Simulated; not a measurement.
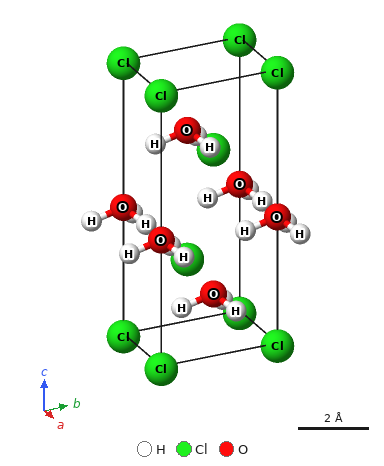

Ball-and-stick drawing of the structure, looking slightly off an axis. Lines trace the edges of the conventional unit cell. Finite groups of bonded atoms are drawn whole.

H3ClO, space group R3m (No. 160), a = 4.635 Å, b = 4.635 Å, c = 8.074 Å, α = 90.00°, β = 90.00°, γ = 120.00°. Provenance: a structure listed in the Materials Project. The cell was then strained or its atoms displaced on purpose. The program was used for an electronic-structure calculation on it.

This one geometry was computed with an electronic-structure code (DFT, plane waves, PAW) at three levels of theory: PBE, r2SCAN and HSE06.

**Which level gives the highest pressure at this volume, and what does that say about its equilibrium volume?**

Highest: PBE (5.8 GPa), which points to the largest equilibrium volume. Lowest, with the smallest volume: r2SCAN (3.3 GPa) and HSE06 (3.5 GPa). Levels within 0.5 GPa of each other can't be told apart.

**How does the band gap change with the level of theory?**

PBE: a gap of 5.79 eV, direct; r2SCAN: a gap of 6.41 eV, direct; HSE06: a gap of 7.24 eV, direct.

**Collect the results in a table.**

| level | cutoff (eV) | k-mesh of the run's cell | gap (eV) | pressure (GPa) |
| --- | --- | --- | --- | --- |
| PBE | 420 | 8×8×8 | 5.79 | 5.8 |
| r2SCAN | 500 | 8×8×8 | 6.41 | 3.3 |
| HSE06 | 420 | 4×4×4 | 7.24 | 3.5 |

Gaps are taken on the k-mesh, the band path or extra points of each run.

Wall time of the runs with 5 atoms in the input: PBE single point, 2.8 s; r2SCAN single point, 6.8 s; HSE06 single point, 22 s. They ran on 4 threads of Arm Neoverse N1. Launch command: `dft run input.yaml --threads 4 --pin off --max-ram 4608MiB --backend cpu --events-out ev --progress --plain --runs-dir out`. This isn't a like-for-like benchmark. The hosts were shared, and the program was a development build.
